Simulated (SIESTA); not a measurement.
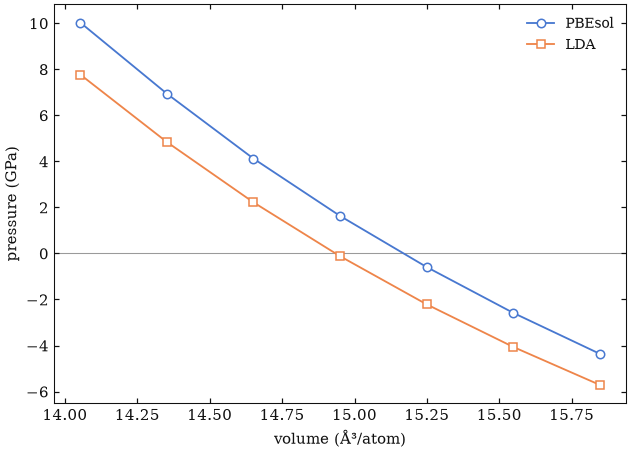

Method: DFT in numerical atomic orbitals with pseudopotentials, no spin polarisation; energies at scaled volumes of the given cell, shape and fractions fixed, counted from the fit's minimum, third-order Birch-Murnaghan fit (SIESTA 5.4.2). All runs: no spin polarisation.

- k mesh: 11×11×11
- occupations: Fermi–Dirac
- smearing width: 0.05 eV
- potentials: PseudoDojo 0.4 standard, converted to PSML, two zetas on semicore shells

Caption: Pressure against volume, with one curve for each functional, for Si (space group I4_1/amd).

The fitted equilibrium volumes, smallest first, are LDA 14.932, PBEsol 15.164 Å³/atom. The fitted bulk moduli, smallest first, are PBEsol 110.2, LDA 110.9 GPa. For PBEsol, the pressure falls from 10.03 GPa at volume 14.053 Å³/atom to −4.36 GPa at 15.847 Å³/atom, and changes sign near 15.17 Å³/atom. For LDA, the pressure falls from 7.77 GPa at volume 14.053 Å³/atom to −5.71 GPa at 15.847 Å³/atom, and changes sign near 14.93 Å³/atom.

Keep in mind: mulliken charges mean little with such far-reaching orbitals; the atomic fractions, and in a volume scan the shape, are frozen while scaling, which makes layered, chain and framework solids too stiff.

Timing: 16 timed runs behind this (inputs of 2 atoms) took 37 s to 10 min of wall time each (median 83 s), on one thread of Intel Xeon 6975P-C (Granite Rapids) or Intel Xeon Platinum 8259CL (Skylake/Cascade Lake). For example: PBEsol single point (7 runs), 37 to 49 s each; LDA equation of state, 10 min. The times give a sense of scale, and aren't a controlled comparison. The hosts were shared, so the times are rough.
